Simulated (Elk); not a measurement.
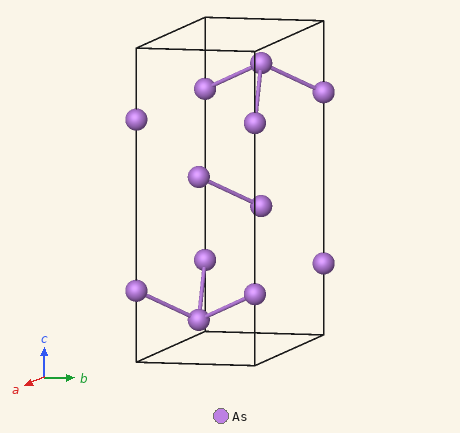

As, space group R-3m:H (No. 166), a = 3.759 Å, b = 3.759 Å, c = 10.457 Å, α = 90.00°, β = 90.00°, γ = 120.00°

```tsv
site	Wyckoff	x	y	z
As	6c	0.3333	0.6667	0.8942
```

Origin: a calculation's input that goes back to an entry of the Crystallography Open Database (an earlier step may have relaxed or displaced it).

Question: Compute the Voronoi cell of each site (no radii): faces and volume.

Answer:
```
site  faces above 1 % of the sphere  volume (Å³)  solid angle by neighbour (%)
  As                             12        21.33                        As 100
```

Weighted by multiplicity the volumes add up to the cell volume, 128.0 Å³.

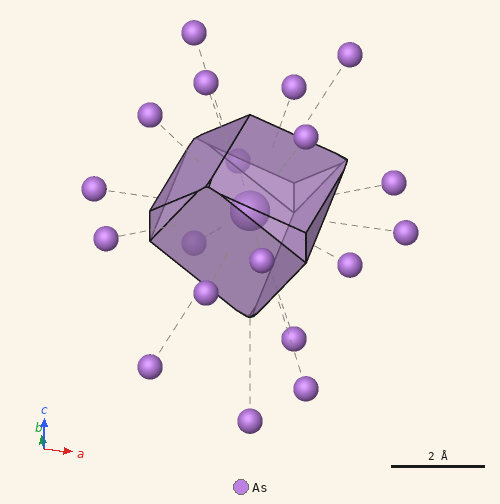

The computed Voronoi cell of As, with the neighbours that bound it.

The calculation behind this (2 atoms in its input) needed 77 s of wall time on one thread (processor not recorded).
